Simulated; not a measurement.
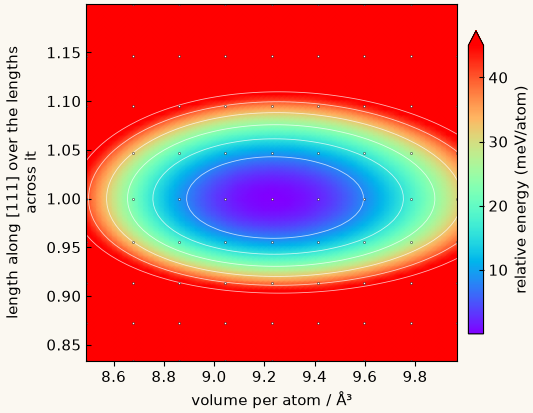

ZnO₂ (Pa-3, No. 205; 12 atoms in the cell). The energy is mapped over volume and the cell's shape. First axis: volume per atom. Second axis: length along [111] over the lengths across it, relative to the cubic cell. Nothing is relaxed (fractional coordinates fixed). The grid has 9 × 9 points. Points are written as (first, second). Energies are in meV/atom, from the lowest grid point. The band gap closes in part of the range. Computed with an electronic-structure code, DFT LDA, scalar-relativistic, plane waves, PAW. Settings: cutoff 520 eV, k-mesh 6×6×6, gaussian smearing 0.05 eV, no spin polarisation.

The picture shows a smooth colour map with a few white contour lines, dots at the grid points, one colour for all values above the top of the scale. Between grid points the surface is interpolated.

**Estimate the position of the minimum and the force constants in these coordinates.**

The interpolated minimum is at volume per atom ≈ 9.229 Å³, the second coordinate ≈ 1.000. The curvatures there are about 1.6 eV/(Å³)² and 110 eV, with a cross term of about 0 eV/Å³ (per cell of 12 atoms). Round the minimum the two coordinates are nearly uncoupled.

PAW datasets: the set soft_1.

A run of the calculation behind this (12 atoms in its input) took 11 min on 4 threads of Intel Xeon Platinum 8259CL (Skylake/Cascade Lake). Command: `dft run input.yaml --threads 4 --pin off --max-ram 8192MiB --backend cpu --events-out ev --progress --plain --runs-dir out`. The host was shared, so the time is rough. The program was a development build.
